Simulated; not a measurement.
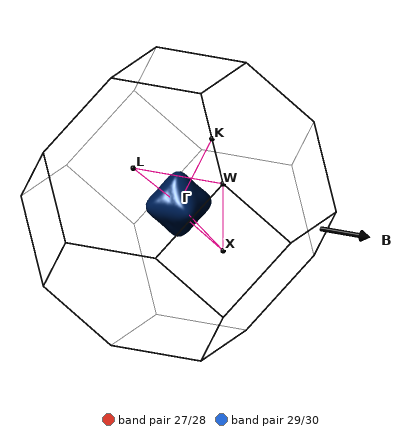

Bands of LuP in space group Fm-3m with a closed pocket at the Fermi level (other bands may have more); the arrow B points along ⟨110⟩. Each colour is one band. The brighter face of a sheet looks towards empty states. Conventional cell: a = 5.52 Å, b = 5.52 Å, c = 5.52 Å, α = 90.00°, β = 90.00°, γ = 90.00°.

Theory: DFT PBEsol, spin-orbit coupling, plane waves, PAW; levels and slopes on a dense k mesh at the converged density. Non-magnetic. With an inversion centre and no moment every band is doubly degenerate; a pair is shown and named once. The levels come from a k mesh of 28×28×28 points. Unrelaxed database geometry (residual pressure −4 GPa). The cell comes from a database of computed structures, not from a measurement.

**Estimate the largest cross-section normal to ⟨110⟩, and the quantum-oscillation frequency for a field along ⟨110⟩, of the pocket of band pair 27/28 at Γ and the pocket of band pair 29/30 at Γ.**

The hole pocket of band pair 27/28 at Γ: about 0.12 Å⁻², so F = ħA/2πe ≈ 1.2 kT; it holds 0.011 holes per cell. The hole pocket of band pair 29/30 at Γ: about 0.16 Å⁻², so F = ħA/2πe ≈ 1.7 kT; it holds 0.017 holes per cell.

Necks and pockets thinner than about two mesh steps aren't resolved, so separate pockets may in truth be joined.

Cost: the run behind this (2 atoms in its input) took 4.9 min of wall time on one thread of Arm Neoverse V1, with a peak memory of 1.1 GiB. Launch command: `dft run input.yaml --threads 1 --pin off --max-ram 3072MiB --backend cpu --events-out ev --progress --plain --runs-dir out`. The host was shared, so the time is rough. The program was a development build.
